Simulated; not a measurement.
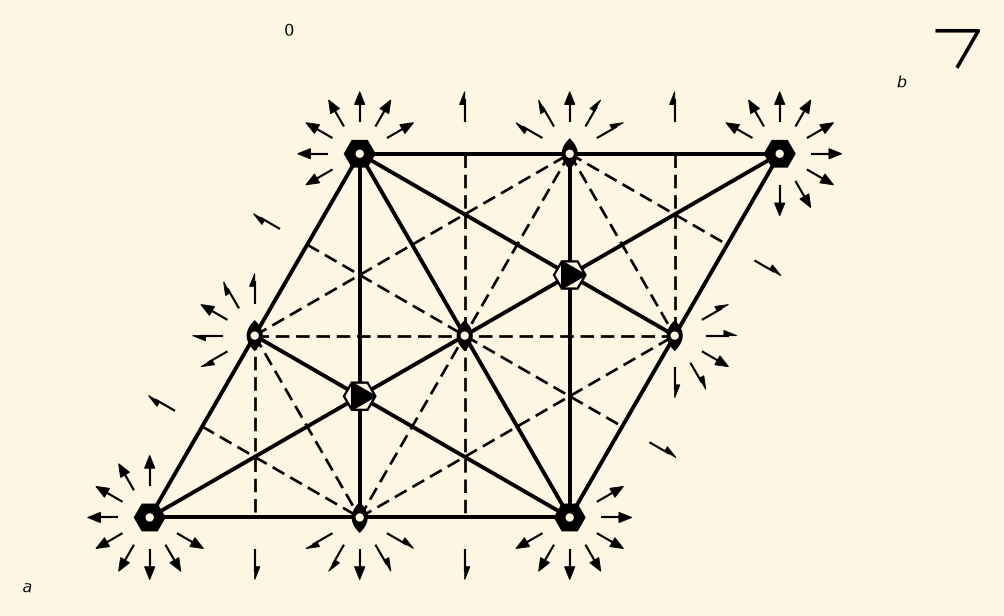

Symmetry elements of a space group, projected down c, computed from the operations of a computed or model structure of composition Ba.

Graphical symbols as in the International Tables (origin upper left, heights as fractions; handed screw axes are marked by their printed symbols).

> Give the Hermann–Mauguin symbol and number.

No. 191, P6/mmm; primitive hexagonal, point group 6/mmm, 24 general positions a cell.

> List the elements shown.

−6 axes along c at (1/3, 2/3), (2/3, 1/3); 6 axes along c at (0, 0); 2 axes along c at (0, 1/2), (1/2, 0), (1/2, 1/2); inversion centres at (0, 0), (0, 1/2), (1/2, 0), (1/2, 1/2); mirror planes holding c and [1 1 0] or [1 2 0] or [2 1 0] or [−1 1 0]; in-plane glide planes holding c and [1 1 0] or [1 2 0] or [2 1 0] or [−1 1 0]; mirror planes normal to a*, at x = 0; b glide planes normal to a*, at x = 1/2; mirror planes normal to b*, at y = 0; a glide planes normal to b*, at y = 1/2; a mirror plane normal to c at height 0; 2 axes along [1 1 0] at height 0; 2 axes along [1 2 0] at height 0; 2 axes along [2 1 0] at height 0; 2 axes along [−1 1 0] at height 0; 2 axes along a at height 0; 2 axes along b at height 0; 2₁ axes along [1 1 0] at height 0; 2₁ axes along [1 2 0] at height 0; 2₁ axes along [2 1 0] at height 0; 2₁ axes along [−1 1 0] at height 0; 2₁ axes along a at height 0; 2₁ axes along b at height 0. Heights repeat every half period; positions are (a, b) fractions, modulo 1.

> Write the general positions (in any order).

x, y, z; −x, −y, −z; x−y, x, z; −x+y, −x, −z; −y, x−y, z; y, −x+y, −z; −x, −y, z; x, y, −z; −x+y, −x, z; x−y, x, −z; y, −x+y, z; −y, x−y, −z; −y, −x, −z; y, x, z; −x, −x+y, −z; x, x−y, z; −x+y, y, −z; x−y, −y, z; y, x, −z; −y, −x, z; x, x−y, −z; −x, −x+y, z; x−y, −y, −z; −x+y, y, z

Timing: the r2SCAN fixed-volume relaxation behind this took 54 s on one thread (processor not recorded). Command: `dft run input.yaml --threads 1 --pin off --max-ram 2560MiB --backend cpu --events-out ev --progress --plain --runs-dir out`. The program was a development build.
